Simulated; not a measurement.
Ta2O5: space group C2 (No. 5), a = 5.921 Å, b = 5.073 Å, c = 5.748 Å, α = 90.00°, β = 117.40°, γ = 90.00°. Origin: the geometry relaxed with DFT, PAW plane waves, pbesol. Forms under 0.4 % of the area are left out. Forms are taken in the Laue class: a face and its opposite count as one form.

What shape follows from the Bravais–Friedel–Donnay–Harker rule?

Answer. The forms computed, by share of the surface:

```csv
form,faces,d (Å),share of area (%)
{110},4,3.650,34.2
{001},2,5.104,32.7
{1 1 -1},4,3.555,26.6
{2 0 -1},2,2.955,6.6
```

Widths along a, b and c stand as 1.00 : 1.09 : 0.93.

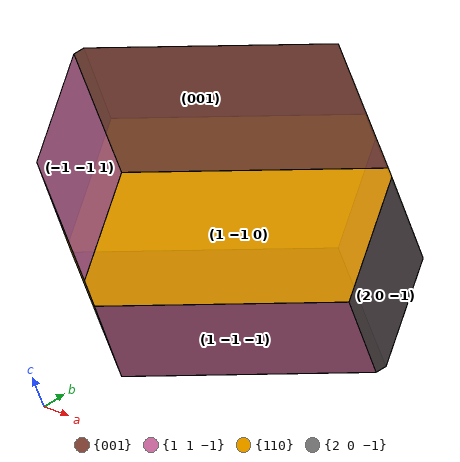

The computed shape, faces indexed. The rule is geometric and ignores bonding and growth conditions.

The run behind this (7 atoms in its input) needed 2.1 min of wall time on 2 threads of Arm Neoverse V1, with a peak memory of 0.36 GiB. The host was shared, and the program was a development build.
